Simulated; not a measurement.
S (R-3, No. 148): the end point of a relaxation with the program, DFT, LDA (PW92), plane waves (420 eV) with PAW, scalar-relativistic.

```
S
1.0
    10.21076    0.00000    0.00000
    -5.10538    8.84278    0.00000
     0.00000    0.00000    4.04249
S
18
Direct
  0.86723 0.49018 0.72154
  0.17649 0.71039 0.05487
  0.95628 0.79943 0.38821
  0.79943 0.84316 0.61179
  0.49018 0.62294 0.27846
  0.71039 0.53390 0.94513
  0.53390 0.82351 0.05487
  0.84316 0.04372 0.38821
  0.62294 0.13277 0.72154
  0.46610 0.17649 0.94513
  0.15684 0.95628 0.61179
  0.37706 0.86723 0.27846
  0.20057 0.15684 0.38821
  0.50982 0.37706 0.72154
  0.28961 0.46610 0.05487
  0.13277 0.50982 0.27846
  0.82351 0.28961 0.94513
  0.04372 0.20057 0.61179
```

### What will a map of the projected electrostatic potential along [001] show? Computed as the sum of neutral-atom potentials (tabulated electron scattering factors, B = 0.5 Å²) projected along the beam and smoothed by 0.25 Å; brighter is more positive. The display is stretched by a gamma of 0.6; percentages refer to the linear signal.

The columns repeat on a hexagonal net with a repeat of 5.90 Å (plane group p6). All columns are alike (S). The shortest distance between visible columns is 1.87 Å in projection. Along the beam the structure repeats every 4.04 Å (by the cell; the image doesn't show it).

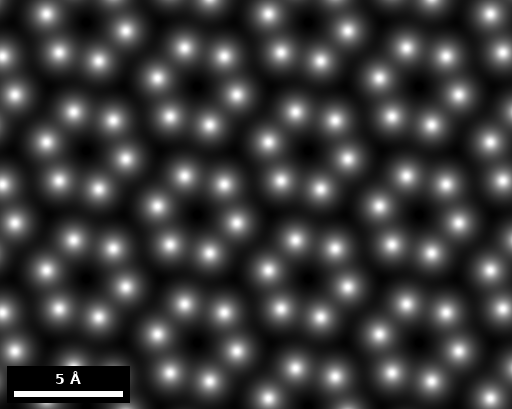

The simulated image.

Time and hardware: the run behind this (6 atoms in its input) took 9.2 s (wall time) on 2 threads of Arm Neoverse V2. Launch command: `dft run input.yaml --threads 2 --pin off --max-ram 5120MiB --backend cpu --events-out ev --progress --plain --runs-dir out`. The host was shared, and the program was a development build.
